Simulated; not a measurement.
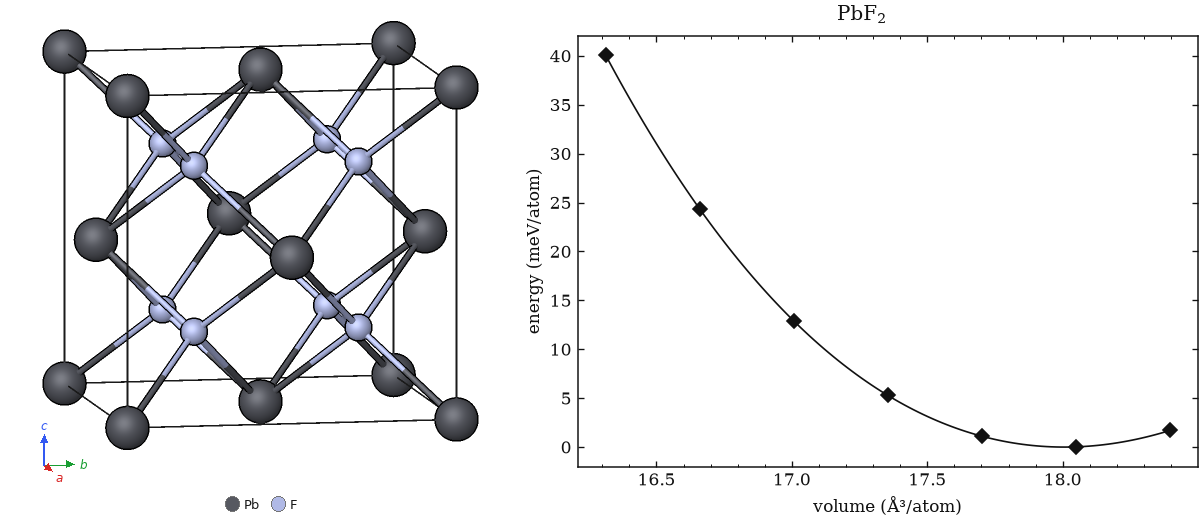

The figure shows the energy against volume for PbF₂, space group Fm-3m (No. 225). The conventional cell is drawn beside the plot.

Starting cell:
```xyz
3
Lattice="0.0000 2.9637 2.9637 2.9637 0.0000 2.9637 2.9637 2.9637 0.0000" Properties=species:S:1:pos:R:3 pbc="T T T"
Pb    0.0000    0.0000    0.0000
F     4.4455    4.4455    4.4455
F     1.4818    1.4818    1.4818
```

Calculation: plane-wave DFT, no spin polarisation; energies at scaled volumes of the given cell, shape and fractions fixed, counted from the fit's minimum, third-order Birch-Murnaghan fit. Level: PBE.

- k mesh: 8×8×8
- occupations: Fermi–Dirac
- smearing width: 0.05 eV
- potentials: built-in PAW
- wave cutoff: 420 eV
- density cutoff: 1680 eV

This calculation gives: equilibrium volume 18.01 Å³/atom and bulk modulus 67.0 GPa.

Now the level changes from PBE to LDA. How do these quantities change?

The equilibrium volume falls from 18.01 to 16.35 Å³/atom (−9.2 %) and the bulk modulus rises from 67.0 to 87.2 GPa (+30 %). As usual, the local density approximation binds more tightly than this gradient-corrected functional.

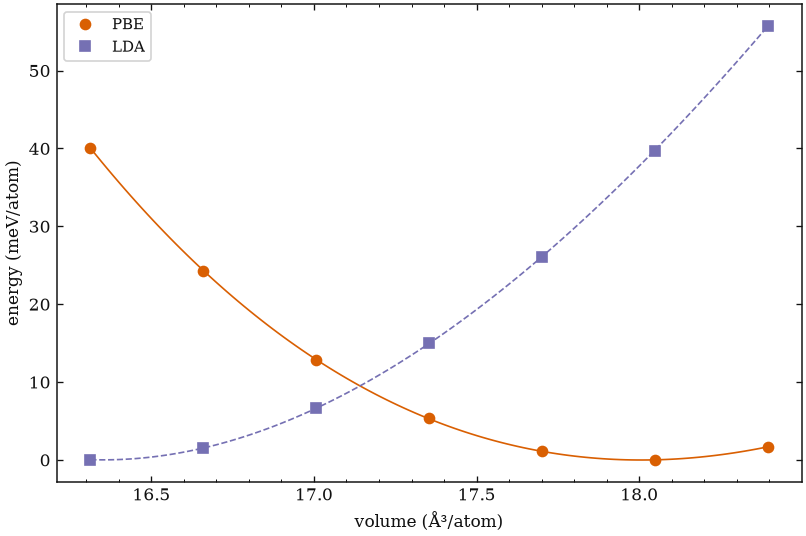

The two results together.

For PBE, limits of the calculation: spin-orbit coupling left out, heavy elements.

For LDA, limits of the calculation: the fit and the printed pressures don't fully agree, or the minimum lies near the end of the range; spin-orbit coupling left out, heavy elements.

V0 and the bulk modulus come from third-order Birch–Murnaghan fits.

Wall time of the runs with 3 atoms in the input: LDA single point (7 runs), 1 to 1.5 s each on one thread; PBE single point (7 runs), 1.2 to 2.2 s each on 2 threads; LDA equation of state, 8.7 s on one thread; PBE equation of state, 12 s on 2 threads. They ran on AMD EPYC 7R43 (Zen 3) or Intel Xeon at 2.3 GHz. Each time covers all that its run computed. The hosts were shared, so the times are rough. The program was a development build.
